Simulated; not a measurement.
**Molecular dynamics, with input and output: YBrO (part 1 of 2)**

The run: molecular dynamics of YBrO (P4/nmm, 18 atoms in the cell). Method and program: DFT PBE+D3(BJ), scalar-relativistic, plane waves, PAW, no spin polarisation.

The structure derives from a Materials Project entry. It belongs to a series of runs on one base structure; here: dynamics (npt_langevin) at 1800 K, volume × 1.06. Figures and captions count atoms from 1; the log counts them from 0 in places.

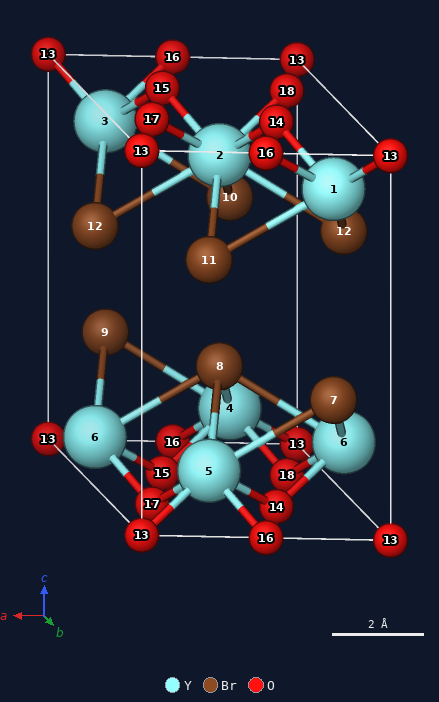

Fig. 1: The input geometry (ball-and-stick view of the cell of the calculation, seen at an oblique angle; atoms are numbered from 1 in the order of the input).

**Results in brief**

```csv
quantity,value
outcome,finished
mean temperature over the second half,1730 K
trajectory,"69 steps, 276 fs"
ensemble,npt_langevin
temperature in the input,1800.0 K
time step,4.0 fs
space group of the start (tolerance 0.01 Å),P4/nmm (129)
electrons treated,144
potential energy (free energy of the electrons) (last step),−43234.7271 eV
Fermi energy (last step),7.742 eV
pressure (without the kinetic term) (last step),−3.05 GPa
largest force (length of the vector) (last step),2.469 eV/Å
hardware,"4 threads of an x86-64 CPU, shared host"
wall time,88 s (CPU time 5.4 min)
peak memory,0.83 GiB
```

The k-point mesh is coarse (a preliminary or cheap run), so energies and forces are approximate. Warnings of the run: the SCF threshold is looser than advised for the printed stress. So short a trajectory is not equilibrated. The logged temperature at the start can lie below the typed one, since it is counted over all degrees of freedom.

**The input**
```yaml
crystal:
  lattice:
    - [3.9161973036, 3.9161973036, 0.0]
    - [3.9161973036, -7.8323946072, 0.0]
    - [0.0, 0.0, -8.8127012737]
  atoms:
    - { symbol: "Y", position: [0.1666666667, 0.8333333333, 0.86981375] }
    - { symbol: "Y", position: [0.5, 0.5, 0.86981375] }
    - { symbol: "Y", position: [0.8333333333, 0.1666666667, 0.86981375] }
    - { symbol: "Y", position: [0.3333333333, 0.1666666667, 0.13018625] }
    - { symbol: "Y", position: [0.6666666667, 0.8333333333, 0.13018625] }
    - { symbol: "Y", position: [0.0, 0.5, 0.13018625] }
    - { symbol: Br, position: [0.1666666667, 0.8333333333, 0.32122277] }
    - { symbol: Br, position: [0.5, 0.5, 0.32122277] }
    - { symbol: Br, position: [0.8333333333, 0.1666666667, 0.32122277] }
    - { symbol: Br, position: [0.3333333333, 0.1666666667, 0.67877723] }
    - { symbol: Br, position: [0.6666666667, 0.8333333333, 0.67877723] }
    - { symbol: Br, position: [0.0, 0.5, 0.67877723] }
    - { symbol: O, position: [0.0, 0.0, 0.0] }
    - { symbol: O, position: [0.3333333333, 0.6666666667, 0.0] }
    - { symbol: O, position: [0.6666666667, 0.3333333333, 0.0] }
    - { symbol: O, position: [0.5, 0.0, 0.0] }
    - { symbol: O, position: [0.8333333333, 0.6666666667, 0.0] }
    - { symbol: O, position: [0.1666666667, 0.3333333333, 0.0] }
basis:
  ecutwfc: 420
kpoints:
  mp_grid: { grid: [2, 2, 1], shift: [0.5, 0.5, 0.0] }
hamiltonian:
  xc: pbe
  dispersion: d3bj
scf:
  occupations: { method: fermi_dirac, width: 0.1551 }
  lower_state_search: "off"
  convergence: { dr2_threshold: 1.0e-07 }
output:
  forces: true
  stress: true
md:
  timestep: 4.0
  n_steps: 69
  ensemble: npt_langevin
  temperature: 1800.0
  initial_velocities: maxwell_boltzmann
  seed: 34459
  friction: 0.05
  pressure: 0.0
```

Launched with:
```bash
dft run input.yaml --threads 4 --pin off --max-ram 5120MiB --backend cpu --events-out ev --progress --plain --runs-dir out
```

**Output**
```
Warning: md: disabling space-group detection — thermal motion breaks the input geometry's symmetry, so no spatial operation reduces the k-mesh or symmetrises the density; time reversal is kept, so that k and −k are solved as one point where they differ and the mesh holds both, and exact exchange and, on two spinor components, a DFT+U term hold to it where the run has them: on two components no moment then forms, and a state that bears one, which a typed moment (crystal.atoms[].spin; refused beside efield: under a hybrid functional) reaches, can lie lower, under hf by electronvolts; crystal.symmetry.detect: false (a key that needs symmetry detection or time reversal refuses this as the deck is read) with time_reversal: false beside it drops time reversal too
Warning: md.ensemble: scf.convergence.dr2_threshold = 1e-7 eV (the SCF's general default) is looser than the 9e-8 eV advised for a trajectory that moves its cell on the stress, at its friction, temperature and timestep (5e-9 eV for each atom of the cell: 18). What an SCF threshold leaves in a stress goes as its square root, and in the free energy as the threshold itself, and one threshold admits the most on a small cell: of the crystals measured, under no hybrid functional and no lock of the moments, on runs that ended without the residual-converged pass, on stresses that held no estimate of that error, the worst erred by over 100 MPa in a component at 1e-7 eV an atom and by under 5 at 1e-10. Set scf.convergence.dr2_threshold to 9e-8 eV or tighter. The threshold is an SCF's pass mark: one that does not reach it within its budget of iterations ends unconverged, or closes short of it on a stop that the run arms, and scf.convergence.dr2_threshold's page says what that costs each kind of run
band count auto-derived: 92 (N_el = 144.0; filled up to band 72; 90 by the electrons, moments and atoms)
Engine: dft, x86_64-unknown-linux-gnu
Pseudopotentials: kind: paw
Pseudopotential: Y, paw, valence charge 11, recommended cutoff 420 eV (normal), Y.paw
Pseudopotential: Br, paw, valence charge 7, recommended cutoff 420 eV (normal), Br.paw
Pseudopotential: O, paw, valence charge 6, recommended cutoff 420 eV (normal), O.paw
Functional definition: PBE
  parameter kappa = 0.804
  parameter beta = 0.06672455060314922
  exchange = pbe_x(kappa = kappa, mu = beta*pi^2/3)
  correlation = pbe_c(beta = beta)
Crystal: 18 atoms, lattice volume = 405.471 Å³
Basis set: ecut = 420 eV (smoothed over ±3.0 %; plane waves to 437.0 eV, density to 1747.9 eV), 8359 PW (Γ), exchange–correlation on 80×120×128 points (8 copies of the dense FFT grid, shifted against one another)
Bands: 92, of which v1, the nominal top of the filled ones, is band 72 counted from 1 (71 counted from 0)
Symmetry: 1 space group operations
k-points: 2 of 4 (time reversal used)
Non-local potential: Y, projectors of the file, l = 0: 3, l = 1: 2, l = 2: 2, l = 3: 1
Non-local potential: Br, projectors of the file, l = 0: 2, l = 1: 2, l = 2: 2
Non-local potential: O, projectors of the file, l = 0: 2, l = 1: 2, l = 2: 1
PAW form: soft (Blöchl's): semilocal exchange-correlation on the pseudo side does not see the compensation charge
PAW one-centre angular grid: Y, 590 points (default); XC on 64 Gauss nodes
PAW one-centre angular grid: Br, 110 points (default); XC on 64 Gauss nodes
PAW one-centre angular grid: O, 110 points (default); XC on 64 Gauss nodes
Initial density: superposition of atomic densities (neutral atoms: chi_scale 0, normalization atom), corrected by the library's trained network
Initial wavefunctions: pseudopotential atomic-orbital guess
Functional: x = pbe(κ = 0.804, μ = 0.2195149727645171), c = pbe(β = 0.06672455060314922)
SCF iter   1: F=—  HF=-43237.695883 eV  |F-HF|=—  |Δ(HF+E_count)|=         —  Δρ=1.38e-3  dr2=9.62e-3  ethr=1.77e-3  ⟨swp⟩=7.0  Hψ=764  notcnv=0
preconditioner: auto → Resta (q_TF=auto, 2.296 Å⁻¹)  ε∞=3.1  [insulator: Δε(μ)=4.764 eV  Ē_g=14.792 eV  σ=0.155 eV  W_gap=1.00  n_scr=78 (ndim 8)  ℏωp=21.2 eV  f_vac=0.071  D(μ)=0.00/eV (n_scr^D=0)  ε∞_Penn≈3.1]
SCF iter   2: F=—  HF=-43237.703135 eV  |F-HF|=—  |Δ(HF+E_count)|=   7.25e-3  Δρ=7.23e-4  dr2=9.62e-4  ethr=6.68e-6  ⟨swp⟩=3.0  Hψ=417  notcnv=0
SCF iter   3: F=—  HF=-43237.704232 eV  |F-HF|=—  |Δ(HF+E_count)|=   1.10e-3  Δρ=2.90e-4  dr2=1.99e-4  ethr=6.68e-7  ⟨swp⟩=2.5  Hψ=298  notcnv=0
SCF iter   4: F=—  HF=-43237.704519 eV  |F-HF|=—  |Δ(HF+E_count)|=   2.87e-4  Δρ=9.67e-5  dr2=3.26e-5  ethr=1.38e-7  ⟨swp⟩=2.0  Hψ=268  notcnv=0
SCF iter   5: F=—  HF=-43237.704320 eV  |F-HF|=—  |Δ(HF+E_count)|=   1.99e-4  Δρ=3.01e-5  dr2=3.60e-6  ethr=2.27e-8  ⟨swp⟩=2.5  Hψ=281  notcnv=0
SCF iter   6: F=—  HF=-43237.704322 eV  |F-HF|=—  |Δ(HF+E_count)|=   2.04e-6  Δρ=7.55e-6  dr2=2.78e-7  ethr=2.50e-9  ⟨swp⟩=2.5  Hψ=257  notcnv=0
SCF iter   7: F=—  HF=-43237.704322 eV  |F-HF|=—  |Δ(HF+E_count)|=   2.30e-7  Δρ=6.73e-6  dr2=1.67e-7  ethr=6.94e-11  ⟨swp⟩=5.0  Hψ=624  notcnv=0
SCF iter   8: F=-43237.704322 eV  HF=-43237.704322 eV  |F-HF|=3.17e-9  |Δ(HF+E_count)|=   2.48e-8  Δρ=9.98e-7  dr2=4.01e-9  ethr=6.94e-11  ⟨swp⟩=2.0  Hψ=603  notcnv=0
SCF 1 converged in 8 iterations: F = -43237.704322 eV  dr2 = 4.01e-9
  greatest PAW one-centre occupation: 0.993 electrons in one spin orbital (limit 2), on the Y atom at site 5 (counted from 0), in its partial waves of l = 0
md step     0: t =     0.00 fs  T =  1700.0 K  F+E_penalty+E_count = -43237.70432184 eV  E_kin = 3.955356 eV  conserved = -43234.68042095 eV  P_inst = -3.9201 GPa  V = 405.4707 Å³  selection 1  (8 SCF iters)
Crystal: 18 atoms, lattice volume = 405.323 Å³
Basis set: ecut = 420 eV (smoothed over ±3.0 %; plane waves to 437.0 eV, density to 1747.9 eV), 8351 PW (Γ), exchange–correlation on 80×120×128 points (8 copies of the dense FFT grid, shifted against one another)
Initial density: handed on by an earlier stage of this run
Initial wavefunctions: those handed on with the density
iter 1 solved again at ethr=3.23e-5 eV; its pass at ethr=3.10e-3 eV (dr2=4.65e-2 eV) is discarded
SCF iter   1: F=—  HF=-43237.641882 eV  |F-HF|=—  |Δ(HF+E_count)|=         —  Δρ=3.52e-3  dr2=4.82e-2  ethr=3.23e-5  ⟨swp⟩=2.0  Hψ=1260  notcnv=0
preconditioner: auto → Resta (q_TF=auto, 2.296 Å⁻¹)  ε∞=3.0  [insulator: Δε(μ)=4.725 eV  Ē_g=14.812 eV  σ=0.155 eV  W_gap=1.00  n_scr=78 (ndim 8)  ℏωp=21.2 eV  f_vac=0.073  D(μ)=0.00/eV (n_scr^D=0)  ε∞_Penn≈3.0]
SCF iter   2: F=—  HF=-43237.632748 eV  |F-HF|=—  |Δ(HF+E_count)|=   9.13e-3  Δρ=1.82e-3  dr2=1.09e-2  ethr=3.23e-5  ⟨swp⟩=2.0  Hψ=233  notcnv=0
SCF iter   3: F=—  HF=-43237.632215 eV  |F-HF|=—  |Δ(HF+E_count)|=   5.33e-4  Δρ=1.03e-3  dr2=3.54e-3  ethr=7.60e-6  ⟨swp⟩=2.0  Hψ=298  notcnv=0
SCF iter   4: F=—  HF=-43237.631607 eV  |F-HF|=—  |Δ(HF+E_count)|=   6.08e-4  Δρ=2.44e-4  dr2=1.87e-4  ethr=2.46e-6  ⟨swp⟩=2.0  Hψ=280  notcnv=0
SCF iter   5: F=—  HF=-43237.631630 eV  |F-HF|=—  |Δ(HF+E_count)|=   2.35e-5  Δρ=5.88e-5  dr2=1.38e-5  ethr=1.30e-7  ⟨swp⟩=2.0  Hψ=293  notcnv=0
SCF iter   6: F=—  HF=-43237.631569 eV  |F-HF|=—  |Δ(HF+E_count)|=   6.12e-5  Δρ=3.43e-5  dr2=4.15e-6  ethr=9.58e-9  ⟨swp⟩=2.0  Hψ=280  notcnv=0
SCF iter   7: F=—  HF=-43237.631569 eV  |F-HF|=—  |Δ(HF+E_count)|=   2.21e-7  Δρ=9.65e-6  dr2=4.11e-7  ethr=2.88e-9  ⟨swp⟩=2.5  Hψ=281  notcnv=0
SCF iter   8: F=-43237.631569 eV  HF=-43237.631569 eV  |F-HF|=2.43e-8  |Δ(HF+E_count)|=   1.28e-7  Δρ=1.91e-6  dr2=1.82e-8  ethr=6.94e-11  ⟨swp⟩=5.0  Hψ=579  notcnv=0
SCF 2 converged in 8 iterations: F = -43237.631569 eV  dr2 = 1.82e-8
  greatest PAW one-centre occupation: 0.993 electrons in one spin orbital (limit 2), on the Y atom at site 3 (counted from 0), in its partial waves of l = 0
md step     1: t =     4.00 fs  T =  1635.2 K  F+E_penalty+E_count = -43237.63156921 eV  E_kin = 3.804473 eV  conserved = -43234.67812946 eV  P_inst = -3.5475 GPa  V = 405.3233 Å³  selection 1  (8 SCF iters, 3 dispersion substeps)
[... from here on the SCF iterations and repeated set-up lines of each step are left out, up to the last step ...]
SCF 3 converged in 8 iterations: F = -43237.395826 eV  dr2 = 2.35e-8
md step     2: t =     8.00 fs  T =  1698.3 K  F+E_penalty+E_count = -43237.39582556 eV  E_kin = 3.951378 eV  conserved = -43234.68173528 eV  P_inst = -2.7755 GPa  V = 405.1671 Å³  selection 1  (8 SCF iters, 3 dispersion substeps)
SCF 4 converged in 8 iterations: F = -43237.030803 eV  dr2 = 1.54e-8
md step     3: t =    12.00 fs  T =  1724.1 K  F+E_penalty+E_count = -43237.03080272 eV  E_kin = 4.011334 eV  conserved = -43234.68296152 eV  P_inst = -1.8613 GPa  V = 404.9999 Å³  selection 1  (8 SCF iters, 3 dispersion substeps)
SCF 5 converged in 8 iterations: F = -43236.619029 eV  dr2 = 2.31e-8
md step     4: t =    16.00 fs  T =  1300.5 K  F+E_penalty+E_count = -43236.61902879 eV  E_kin = 3.025843 eV  conserved = -43234.66993329 eV  P_inst = -1.4106 GPa  V = 404.8446 Å³  selection 1  (8 SCF iters, 3 dispersion substeps)
SCF 6 converged in 7 iterations: F = -43236.231482 eV  dr2 = 9.41e-8
md step     5: t =    20.00 fs  T =  1317.3 K  F+E_penalty+E_count = -43236.23148188 eV  E_kin = 3.065035 eV  conserved = -43234.68746004 eV  P_inst = -0.9484 GPa  V = 404.7789 Å³  selection 1  (7 SCF iters, 3 dispersion substeps)
SCF 7 converged in 8 iterations: F = -43235.845749 eV  dr2 = 1.77e-8
md step     6: t =    24.00 fs  T =  1236.2 K  F+E_penalty+E_count = -43235.84574912 eV  E_kin = 2.876253 eV  conserved = -43234.69056775 eV  P_inst = -0.6176 GPa  V = 404.7983 Å³  selection 1  (8 SCF iters, 3 dispersion substeps)
SCF 8 converged in 8 iterations: F = -43235.547481 eV  dr2 = 3.70e-8
md step     7: t =    28.00 fs  T =  1043.3 K  F+E_penalty+E_count = -43235.54748089 eV  E_kin = 2.427375 eV  conserved = -43234.68020190 eV  P_inst = -0.5233 GPa  V = 405.1824 Å³  selection 1  (8 SCF iters, 3 dispersion substeps)
SCF 9 converged in 7 iterations: F = -43235.479661 eV  dr2 = 6.46e-8
md step     8: t =    32.00 fs  T =  1166.5 K  F+E_penalty+E_count = -43235.47966121 eV  E_kin = 2.714075 eV  conserved = -43234.67547990 eV  P_inst = -0.5433 GPa  V = 405.9785 Å³  selection 1  (7 SCF iters, 3 dispersion substeps)
SCF 10 converged in 7 iterations: F = -43235.807677 eV  dr2 = 7.21e-8
md step     9: t =    36.00 fs  T =  1544.2 K  F+E_penalty+E_count = -43235.80767707 eV  E_kin = 3.592840 eV  conserved = -43234.70864241 eV  P_inst = -0.7378 GPa  V = 406.6443 Å³  selection 1  (7 SCF iters, 3 dispersion substeps)
SCF 11 converged in 8 iterations: F = -43236.143699 eV  dr2 = 3.60e-8
md step    10: t =    40.00 fs  T =  1759.6 K  F+E_penalty+E_count = -43236.14369895 eV  E_kin = 4.093935 eV  conserved = -43234.72137725 eV  P_inst = -0.9303 GPa  V = 406.6387 Å³  selection 1  (8 SCF iters, 3 dispersion substeps)
SCF 12 converged in 7 iterations: F = -43236.132999 eV  dr2 = 7.86e-8
md step    11: t =    44.00 fs  T =  2288.1 K  F+E_penalty+E_count = -43236.13299901 eV  E_kin = 5.323659 eV  conserved = -43234.74835257 eV  P_inst = -0.5249 GPa  V = 406.2868 Å³  selection 1  (7 SCF iters, 3 dispersion substeps)
SCF 13 converged in 8 iterations: F = -43235.798393 eV  dr2 = 3.88e-8
md step    12: t =    48.00 fs  T =  2021.9 K  F+E_penalty+E_count = -43235.79839266 eV  E_kin = 4.704335 eV  conserved = -43234.72184494 eV  P_inst = -0.3684 GPa  V = 406.3736 Å³  selection 1  (8 SCF iters, 3 dispersion substeps)
SCF 14 converged in 7 iterations: F = -43235.339129 eV  dr2 = 4.32e-8
md step    13: t =    52.00 fs  T =  1600.3 K  F+E_penalty+E_count = -43235.33912933 eV  E_kin = 3.723351 eV  conserved = -43234.69231248 eV  P_inst = -0.0874 GPa  V = 406.7563 Å³  selection 1  (7 SCF iters, 3 dispersion substeps)
SCF 15 converged in 8 iterations: F = -43234.953639 eV  dr2 = 1.39e-8
md step    14: t =    56.00 fs  T =  1114.0 K  F+E_penalty+E_count = -43234.95363925 eV  E_kin = 2.592001 eV  conserved = -43234.66669489 eV  P_inst = 0.1647 GPa  V = 407.0782 Å³  selection 1  (8 SCF iters, 3 dispersion substeps)
SCF 16 converged in 7 iterations: F = -43234.948824 eV  dr2 = 6.76e-8
md step    15: t =    60.00 fs  T =  1224.9 K  F+E_penalty+E_count = -43234.94882446 eV  E_kin = 2.849903 eV  conserved = -43234.68425069 eV  P_inst = 0.3710 GPa  V = 407.4605 Å³  selection 1  (7 SCF iters, 3 dispersion substeps)
SCF 17 converged in 9 iterations: F = -43235.120467 eV  dr2 = 2.35e-8
md step    16: t =    64.00 fs  T =  1593.9 K  F+E_penalty+E_count = -43235.12046715 eV  E_kin = 3.708590 eV  conserved = -43234.70611312 eV  P_inst = 0.6618 GPa  V = 407.6777 Å³  selection 1  (9 SCF iters, 3 dispersion substeps)
SCF 18 converged in 8 iterations: F = -43235.230964 eV  dr2 = 4.07e-8
md step    17: t =    68.00 fs  T =  1514.8 K  F+E_penalty+E_count = -43235.23096356 eV  E_kin = 3.524526 eV  conserved = -43234.68730292 eV  P_inst = 0.6991 GPa  V = 407.7227 Å³  selection 1  (8 SCF iters, 3 dispersion substeps)
SCF 19 converged in 7 iterations: F = -43235.310826 eV  dr2 = 8.38e-8
md step    18: t =    72.00 fs  T =  1654.7 K  F+E_penalty+E_count = -43235.31082613 eV  E_kin = 3.849977 eV  conserved = -43234.68810082 eV  P_inst = 0.8560 GPa  V = 407.7830 Å³  selection 1  (7 SCF iters, 3 dispersion substeps)
SCF 20 converged in 8 iterations: F = -43235.291665 eV  dr2 = 1.40e-8
md step    19: t =    76.00 fs  T =  2279.4 K  F+E_penalty+E_count = -43235.29166516 eV  E_kin = 5.303392 eV  conserved = -43234.69496686 eV  P_inst = 1.4845 GPa  V = 407.8648 Å³  selection 1  (8 SCF iters, 3 dispersion substeps)
SCF 21 converged in 8 iterations: F = -43235.112706 eV  dr2 = 6.45e-8
md step    20: t =    80.00 fs  T =  1990.9 K  F+E_penalty+E_count = -43235.11270606 eV  E_kin = 4.632182 eV  conserved = -43234.69857045 eV  P_inst = 1.8780 GPa  V = 407.6345 Å³  selection 1  (8 SCF iters, 3 dispersion substeps)
SCF 22 converged in 7 iterations: F = -43234.787339 eV  dr2 = 4.25e-8
md step    21: t =    84.00 fs  T =  1800.6 K  F+E_penalty+E_count = -43234.78733872 eV  E_kin = 4.189386 eV  conserved = -43234.69955341 eV  P_inst = 2.5331 GPa  V = 407.0800 Å³  selection 1  (7 SCF iters, 3 dispersion substeps)
SCF 23 converged in 7 iterations: F = -43234.392268 eV  dr2 = 9.81e-8
md step    22: t =    88.00 fs  T =  1826.6 K  F+E_penalty+E_count = -43234.39226762 eV  E_kin = 4.249889 eV  conserved = -43234.69596988 eV  P_inst = 3.2456 GPa  V = 406.5962 Å³  selection 1  (7 SCF iters, 3 dispersion substeps)
SCF 24 converged in 7 iterations: F = -43234.062173 eV  dr2 = 8.92e-8
md step    23: t =    92.00 fs  T =  1216.6 K  F+E_penalty+E_count = -43234.06217292 eV  E_kin = 2.830743 eV  conserved = -43234.67296061 eV  P_inst = 3.3151 GPa  V = 406.3915 Å³  selection 1  (7 SCF iters, 3 dispersion substeps)
SCF 25 converged in 7 iterations: F = -43234.125121 eV  dr2 = 5.34e-8
md step    24: t =    96.00 fs  T =  1619.0 K  F+E_penalty+E_count = -43234.12512074 eV  E_kin = 3.766955 eV  conserved = -43234.69443855 eV  P_inst = 3.4159 GPa  V = 406.2346 Å³  selection 1  (7 SCF iters, 3 dispersion substeps)
SCF 26 converged in 8 iterations: F = -43234.437504 eV  dr2 = 2.82e-8
md step    25: t =   100.00 fs  T =  1764.0 K  F+E_penalty+E_count = -43234.43750426 eV  E_kin = 4.104329 eV  conserved = -43234.70452404 eV  P_inst = 2.9456 GPa  V = 406.1610 Å³  selection 1  (8 SCF iters, 3 dispersion substeps)
SCF 27 converged in 7 iterations: F = -43234.640758 eV  dr2 = 4.69e-8
md step    26: t =   104.00 fs  T =  1855.2 K  F+E_penalty+E_count = -43234.64075837 eV  E_kin = 4.316549 eV  conserved = -43234.70029580 eV  P_inst = 2.4758 GPa  V = 406.3479 Å³  selection 1  (7 SCF iters, 3 dispersion substeps)
SCF 28 converged in 7 iterations: F = -43234.698096 eV  dr2 = 4.67e-8
md step    27: t =   108.00 fs  T =  1428.6 K  F+E_penalty+E_count = -43234.69809637 eV  E_kin = 3.323890 eV  conserved = -43234.67028769 eV  P_inst = 1.9247 GPa  V = 406.6630 Å³  selection 1  (7 SCF iters, 3 dispersion substeps)
SCF 29 converged in 7 iterations: F = -43234.746862 eV  dr2 = 7.73e-8
md step    28: t =   112.00 fs  T =  1824.4 K  F+E_penalty+E_count = -43234.74686222 eV  E_kin = 4.244763 eV  conserved = -43234.68006975 eV  P_inst = 1.8585 GPa  V = 407.2683 Å³  selection 1  (7 SCF iters, 3 dispersion substeps)
SCF 30 converged in 7 iterations: F = -43234.776629 eV  dr2 = 6.28e-8
```
